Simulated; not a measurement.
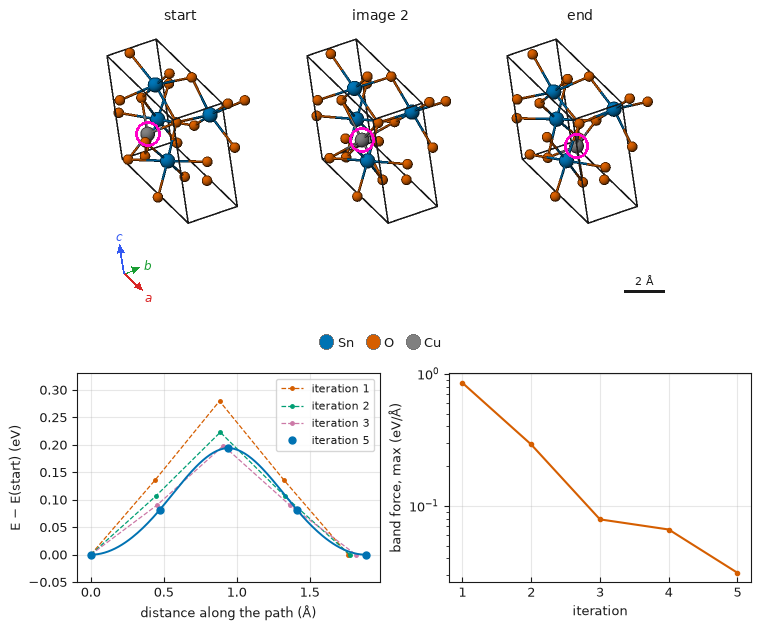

NEB run on a defect cell of composition CuSn4O8 (13 atoms in the cell). Images are numbered from 0 (start) to 4 (end). The plot follows the band through its iterations. The picture is a ball-and-stick view of the simulation cell (origin moved), seen slightly off an axis. The moving atom is ringed, with any periodic copies. Bonds to atoms that aren't drawn are left out.

All numbers below come from DFT PBE, scalar-relativistic, plane waves, PAW. Set-up: plane-wave cutoff 420 eV; k-point mesh 3 × 3 × 3; Gaussian smearing 0.02 eV; 3 movable images; climbing image.

Judge this run.

Answer. The run is converged, with reservations. The band converged in 5 iterations. The largest component of the band force went from 0.85 to 0.031 eV/Å. The climbing image converged on the top of the path. Its curvatures weren't checked. The first iteration put the highest image at 0.280 eV. The two ends have the same energy, and the highest point, image 2, lies 0.194 eV above the start.

Limits of the set-up: the cell has an odd number of electrons but was run without spin polarisation; the periodic images lie only 5.8 Å apart, so the values are limited by the cell's size.

Run time: a run of the PBE path search behind this (13 atoms in its input) took 26 s of wall time on 4 threads of AMD EPYC 9R45 (Zen 5), with a peak memory of 1.2 GiB. Command: `dft run input.yaml --threads 4 --pin off --max-ram 8192MiB --backend cpu --events-out ev --progress --plain --runs-dir out`. The host was shared with other jobs. The program was a development build.
